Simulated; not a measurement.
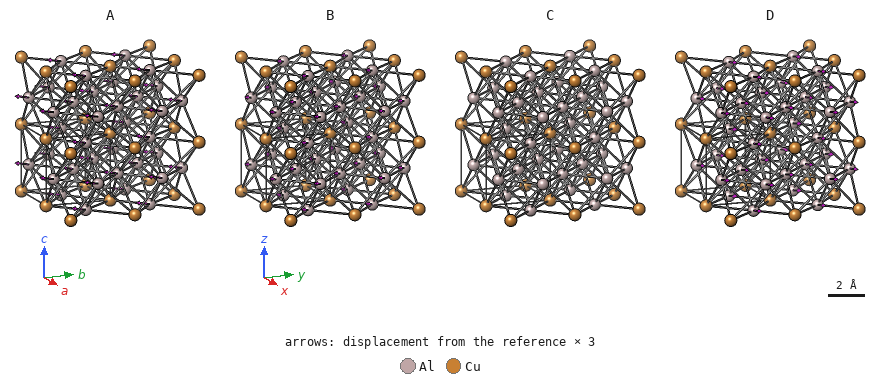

Frames of a one-coordinate scan of a crystal of Al3Cu (Pm-3m). The picture is a ball-and-stick view of the cell of the calculation, repeated 2 × 2 × 2 with one cell outlined, seen slightly off an axis. Purple arrows: displacements from the reference.

All numbers below come from DFT PBEsol, scalar-relativistic, plane waves, PAW. Settings: plane-wave cutoff 420 eV; k-point mesh 12 × 12 × 12; occupations gaussian; smearing width 0.15 eV; no spin polarisation. Energies (free energies at the smearing named) are counted from the relaxed crystal.

### Which coordinate changes from frame to frame?

The whole Al sublattice is shifted rigidly, along Cartesian [1 1 0], all else fixed. In the frames the displacement is −0.30 Å (A), −0.15 Å (B), 0.00 Å (C), 0.1875 Å (D). Their energies are 96.9 meV/cell, 21.7 meV/cell, 0.0 meV/cell, 34.6 meV/cell.

Time and hardware: 9 of the runs behind this (PBEsol single point; inputs of 4 atoms) took 2.3 to 12 s of wall time each (median 9.4 s), on one thread of AMD EPYC 9R45 (Zen 5). The hosts were shared with other jobs. The program was a development build.
